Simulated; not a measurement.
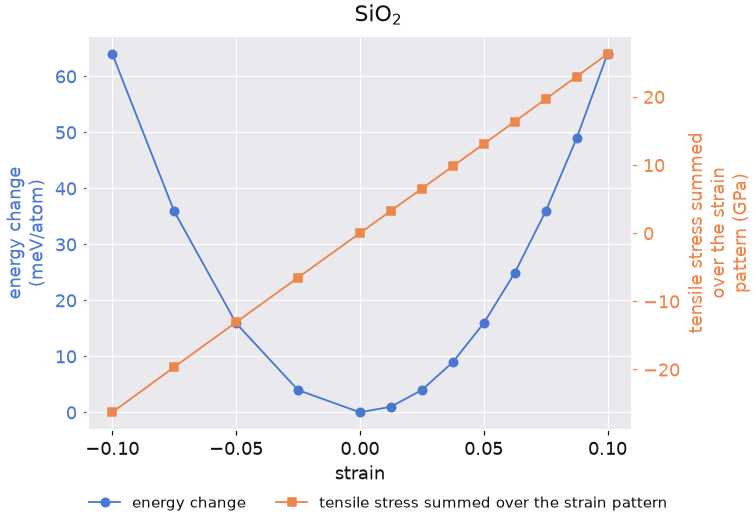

The plot gives the computed energy change and tensile stress summed over the strain pattern against strain for SiO₂, space group P4_2/mnm (No. 136).

Structure:
```yaml
crystal:
  lattice:
    - [4.18541, 0.00000, 0.00000]
    - [0.00000, 4.18541, 0.00000]
    - [0.00000, 0.00000, 2.66874]
  atoms:
    - { symbol: Si, position: [0.50000, 0.50000, 0.50000] }
    - { symbol: Si, position: [0.00000, 0.00000, 0.00000] }
    - { symbol: O, position: [0.69389, 0.69389, 0.00000] }
    - { symbol: O, position: [0.19389, 0.80611, 0.50000] }
    - { symbol: O, position: [0.30611, 0.30611, 0.00000] }
    - { symbol: O, position: [0.80611, 0.19389, 0.50000] }
```

Method: homogeneous strain of a crystal along one Voigt pattern with engineering shear, fractional coordinates fixed, by plane-wave density functional theory with PAW datasets, free energies less that of the undisturbed cell; scalar-relativistic. Level: r2SCAN, no spin polarisation.

- wave cutoff: 500 eV
- k mesh: 6×6×8
- occupations: Gaussian
- smearing width: 0.05 eV
- k shift: (0, 0, 0) (mesh steps)
- start: relaxed
- strain pattern: (0, 0, 0, 0, 1, 0) (xx yy zz yz xz xy with engineering shear)

The points at strain −0.075, −0.025, 0.05 and 0.1 follow from computed ones by symmetry.

Is the given structure stable along this path?

Answer. Yes: the energy rises on both sides of the starting structure, which is therefore a minimum along this path.

Read off the course of the tensile stress summed over the strain pattern.

Answer. It rises from −26.3 GPa at strain −0.1000 to 26.3 GPa at 0.1000, and changes sign near 0.000.

Timing: 9 of the runs behind this (r2SCAN single point; inputs of 6 atoms) took 4.7 to 6.8 s of wall time each (median 6.6 s), on 1 to 2 threads of Intel Xeon 6975P-C (Granite Rapids) or virtual AMD Turin (Zen 5). Launch command of the longest: `dft run input.yaml --threads 1 --pin off --max-ram 2560MiB --backend cpu --events-out ev --progress --plain --runs-dir out`. The hosts were shared with other jobs. The program was a development build.
